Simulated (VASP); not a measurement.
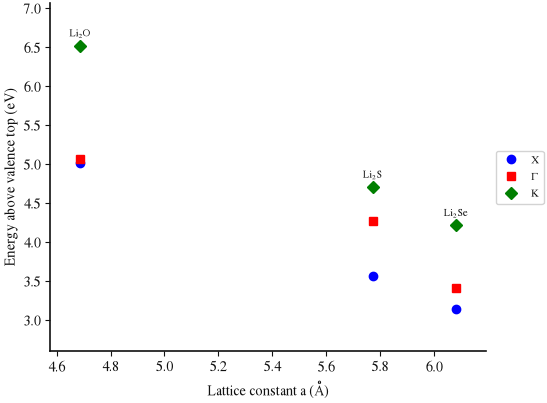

Lowest conduction level at each named k point, counted from the valence-band top at Γ, for three antifluorite-type crystals against the lattice constant, each in the cell that this method relaxed. All by VASP with RPBE, without spin-orbit coupling, no moments; potentials: VASP PAW PBE potentials, release 64 (Li_sv, O) (Li₂O); VASP PAW PBE potentials, release 64 (Li_sv, S) (Li₂S); VASP PAW PBE potentials, release 64 (Se, Li_sv) (Li₂Se).

How does the value at Γ change from O to Se?

Li₂O 5.06, Li₂S 4.27 and Li₂Se 3.41 eV: it falls at each step to the heavier element.

```
compound  a (Å)  k mesh  X (eV)  Γ (eV)  K (eV)
    Li₂O  4.688   8×8×8    5.02    5.06    6.52
    Li₂S  5.773   8×8×8    3.57    4.27    4.71
   Li₂Se  6.080   8×8×8    3.15    3.41    4.22
```

The PAW data sets were made with another functional. LDA, GGA and most meta-GGA functionals understate gaps. Li₂O: the cell was derived from a database entry in an earlier step, so it needn't be the measured one. Li₂S: the cell comes from a database of computed structures, and whether it is the stable form of this composition wasn't checked. The cell was derived from a database entry in an earlier step, so it needn't be the measured one. Li₂Se: spin-orbit coupling is left out, which matters for Se.

Time and hardware: 3 timed runs behind this (RPBE cell relaxation; inputs of 3 atoms) took 37 to 65 s of wall time each, on one MPI rank of Intel Xeon Platinum 8375C (Ice Lake) or Intel Xeon Platinum 8559C (Emerald Rapids). Launch command: `mpirun -np 1 vasp_std > vasp.out`. The hosts were shared with other jobs.
